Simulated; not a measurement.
System: zincblende CuI, space group F-43m, 2 atoms in the primitive cell; cubic a = 6.063 Å. Run without spin-orbit coupling: LDA, all-electron LAPW, 6×6×6 k mesh, Fermi-Dirac smearing of 0.05 eV. Run with it: LDA, all-electron LAPW, relativistic spinors, 6×6×6 k mesh, Fermi-Dirac smearing of 0.05 eV. Neither carries moments.

Without spin-orbit coupling the direct gaps are 0.94 eV at Γ and 2.75 eV at L.

Question: What does spin-orbit coupling change near the gap?

Answer: The threefold valence top at Γ (six states with spin) splits into a fourfold level on top and a twofold one 0.47 eV below it, the split-off level. The vertical gap goes from 0.94 to 0.77 eV at Γ and from 2.75 to 2.67 eV at L. A third of the splitting is 0.16 eV, which accounts for the change at Γ: the fourfold level rises by about that much. The smallest gap over all k points computed narrows from 0.94 eV (valence top at Γ, conduction bottom at Γ) to 0.77 eV.

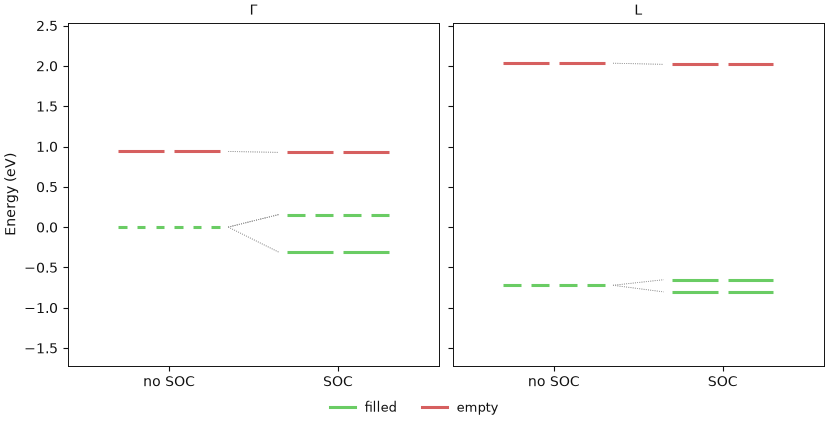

Levels at Γ and L, each bar one state with spin counted. Zero is the valence top without spin-orbit coupling, and the two sets are aligned on the mean of the six top valence states at Γ.

LDA, GGA and most meta-GGA functionals understate gaps.

Wall times: LDA phonon run, 47 s on one thread of Arm Neoverse V2; LDA band structure with spin-orbit coupling (2 atoms), 2 min on one thread of Arm Neoverse V1. Launch command: `dft run input.yaml --threads 1 --pin off --max-ram 3072MiB --backend cpu --events-out ev --progress --plain --runs-dir out`. Each time covers all that its run computed. The hosts were shared, and the program was a development build.
